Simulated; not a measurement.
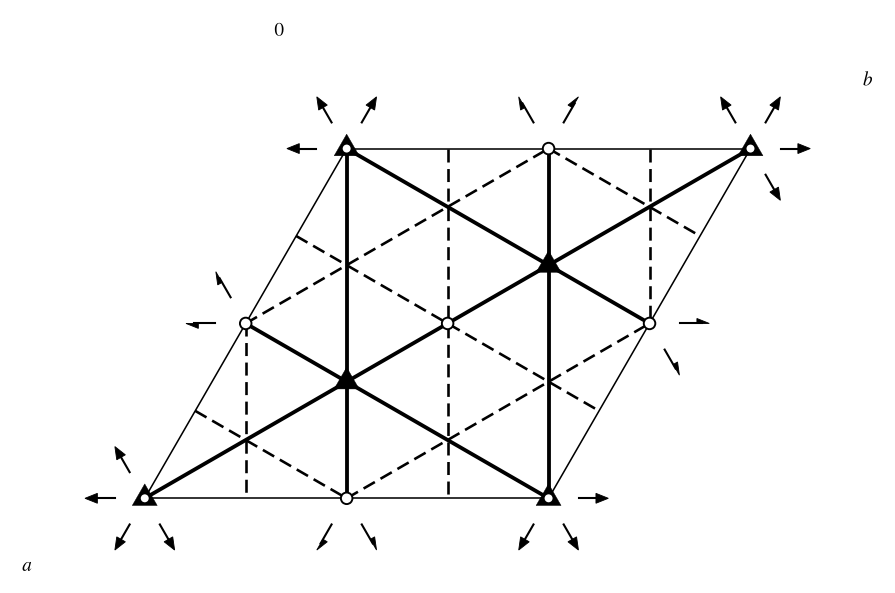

Symmetry elements of a space group, projected down c, computed from the operations of a computed or model structure of composition VBr2.

Symbols follow the International Tables: origin at the upper left, the third axis towards the viewer; heavy, dashed, dotted, dash-dotted and dash-dot-dot lines are mirror, in-plane glide, out-of-plane glide, diagonal (n; with arrows d) and double (e) glide planes seen edge on; arrows at the rim are 2 (full head) and 2₁ (half head) axes in the plane; the corner sign is a plane parallel to the page; fractions are heights. Handed screw axes carry their printed symbol instead of tails.

Which space group is it?

Answer. P-3m1, No. 164; primitive trigonal (hexagonal lattice), point group -3m, 12 general positions a cell.

List the elements shown.

Answer. −3 axes along c at (0, 0); 3 axes along c at (1/3, 2/3), (2/3, 1/3); inversion centres at (0, 0), (0, 1/2), (1/2, 0), (1/2, 1/2); mirror planes holding c and [1 2 0] or [2 1 0] or [−1 1 0]; in-plane glide planes holding c and [1 2 0] or [2 1 0] or [−1 1 0]; 2 axes along [1 1 0] at height 0; 2 axes along a at height 0; 2 axes along b at height 0; 2₁ axes along [1 1 0] at height 0; 2₁ axes along a at height 0; 2₁ axes along b at height 0. Heights repeat every half period; positions are (a, b) fractions, modulo 1.

Run time: the PBE+D3(BJ) cell relaxation behind this (6 atoms in its input) took 72 s on one thread of Intel Xeon 6975P-C (Granite Rapids), with a peak memory of 0.83 GiB. The command was `dft run input.yaml --threads 1 --pin off --max-ram 2560MiB --backend cpu --events-out ev --progress --plain --runs-dir out`. The host was shared, so the time is rough. The program was a development build.
